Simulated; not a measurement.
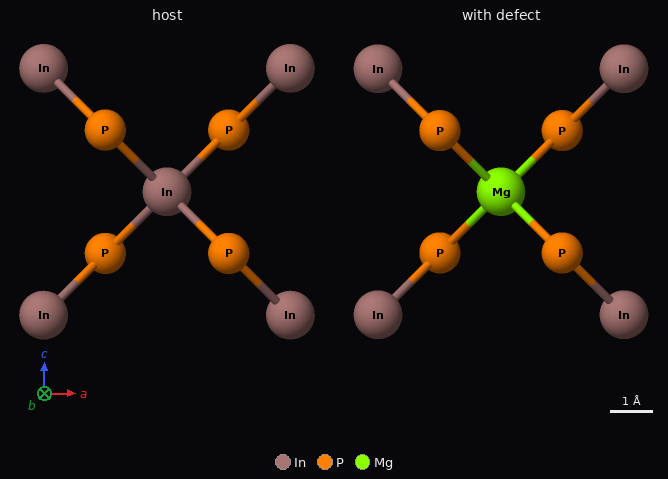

Left: perfect InP. Right: the same region with one point defect, after relaxing the atoms in a supercell of 32 sites. Style: ball-and-stick. Shown: the atoms within 4.6 Å of one point, in a slice 3.4 Å thick across the line of sight, along the b axis.

These are results of an electronic-structure code, DFT PBE, scalar-relativistic, plane waves, PAW, not measurements. (plane-wave cutoff 420 eV; k-point mesh 2 × 2 × 2; occupations gaussian; smearing width 0.02 eV; mesh shifted by (0.5, 0.5, 0.5); collinear spin) The cell is small and the k-mesh coarse, so the numbers are rough. The axes drawn are those of the host's conventional cell.

Question: What kind of defect was made?

Answer: An indium atom is replaced by magnesium.

The charge state of the cell is 0.

Question: What does the relaxation do around it?

Answer: In the host the In atom has 4 P at 2.58 Å; the Mg atom ends with 4 P at 2.56 Å. Of the host's atoms, an indium atom moves furthest from its site, by 0.03 Å.

Wall-clock times with 32 atoms in the input, where recorded: PBE single point, 40 s; PBE relaxation, 8 min. They ran on 4 threads of Intel Xeon at 2.1 GHz (Emerald Rapids). This isn't a like-for-like benchmark. The machines were shared, and the program was a development build.
